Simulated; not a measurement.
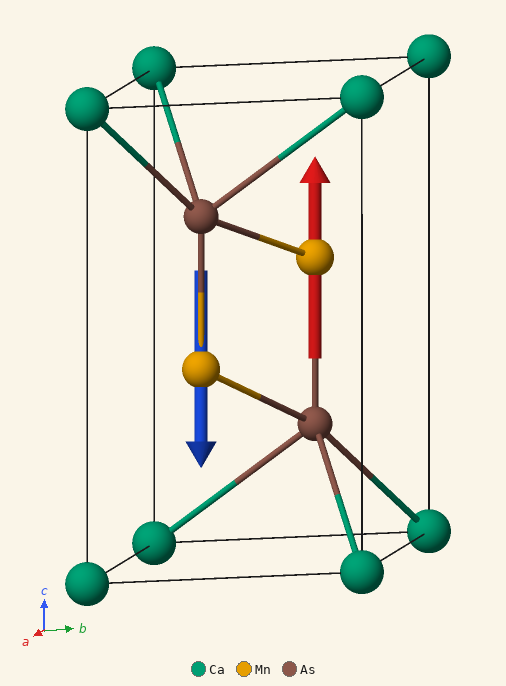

A ball-and-stick rendering, viewed slightly off an axis. Thin lines show the simulation cell, with boundary atoms drawn in all their periodic places. Arrows are the site magnetic moments above 0.25 μB (those induced on non-metal atoms are left out); longer means larger, and red and blue are up and down (without spin-orbit coupling the axis itself is arbitrary).

This is the state reached for CaMn$_{2}$As$_{2}$. The calculation: DFT PBE, scalar-relativistic, plane waves, PAW, with a kinetic-energy cutoff of 420 eV, k-point mesh 8×8×4, Gaussian smearing of 0.05 eV, collinear spins.

Q: Read the magnetic state from the picture.

A: Antiferromagnetic (within this cell). Site moments: 1 Mn +3.4 μB and 1 Mn −3.2 μB. The net spin moment of the whole cell is 0.0 μB.

The structure comes from a structure listed in the Materials Project. The cell was then strained or its atoms displaced on purpose. A calculation with the program used it as input.

At this level of theory the run's own cell isn't at rest (force components up to 2.3 eV/Å), so its distances can differ from those at equilibrium, the more so the softer the solid, and its magnetic state may change on relaxation.

Time and hardware: the PBE single point behind this (5 atoms in its input) took 21 s (wall time) on 4 threads of Arm Neoverse V1, with a peak memory of 0.6 GiB. Command: `dft run input.yaml --threads 4 --pin off --max-ram 7168MiB --backend cpu --events-out ev --progress --plain --runs-dir out`. The host was shared with other jobs. The program was a development build.
